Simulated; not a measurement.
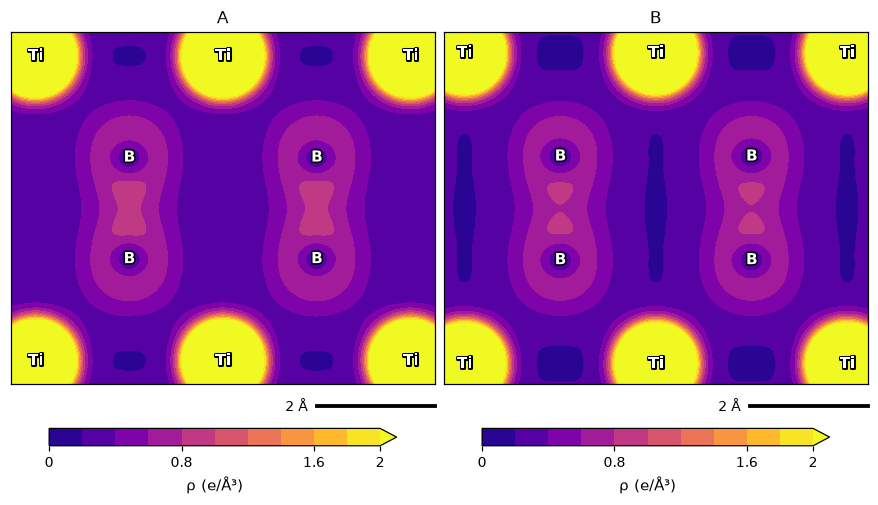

TiB$_{2}$. The valence charge density (pseudo) of two cells that differ in size, on the (110) plane of each (indices in the axes of the calculation cell), at one length scale and on one colour scale; one has 8.2 and the other 8.7 Å³ an atom.

Theory: Kohn-Sham DFT of a periodic cell, PBEsol, built-in PAW.

The density is the valence pseudo-density of a PAW calculation; it isn't the true density close to the nuclei.

The larger cell:

```
CELL_PARAMETERS angstrom
3.04926 0.00000 0.00000
-1.52463 2.64074 0.00000
0.00000 0.00000 3.24978
ATOMIC_POSITIONS crystal
Ti 0.00000 0.00000 0.00000
B 0.66667 0.33333 0.50000
B 0.33333 0.66667 0.50000
```

The smaller cell: a = 2.988 Å, b = 2.988 Å, c = 3.185 Å, α = 90.00°, β = 90.00°, γ = 120.00°.

Which panel shows the smaller cell, and what does the compression change?

Answer. Panel A is the smaller cell, by 6 % in volume. From the larger cell to the smaller, the shortest Ti–B contact goes from 2.40 to 2.35 Å, and the density at its midpoint from 0.32 to 0.35 e/Å³; B–B goes from 1.76 to 1.73 Å, and the density at its midpoint from 0.79 to 0.84 e/Å³; the pressure goes from −10 to 6 GPa.

Of two timed runs behind this (PBEsol single point; inputs of 3 atoms), the shorter took 1.6 s of wall time and the longer 1.7 s, on 2 threads of Intel Xeon at 2.7 GHz. Launch command: `dft run input.yaml --threads 2 --pin off --max-ram 5632MiB --backend cpu --events-out ev --progress --plain --runs-dir out`. The hosts were shared, so the times are rough. The program was a development build.
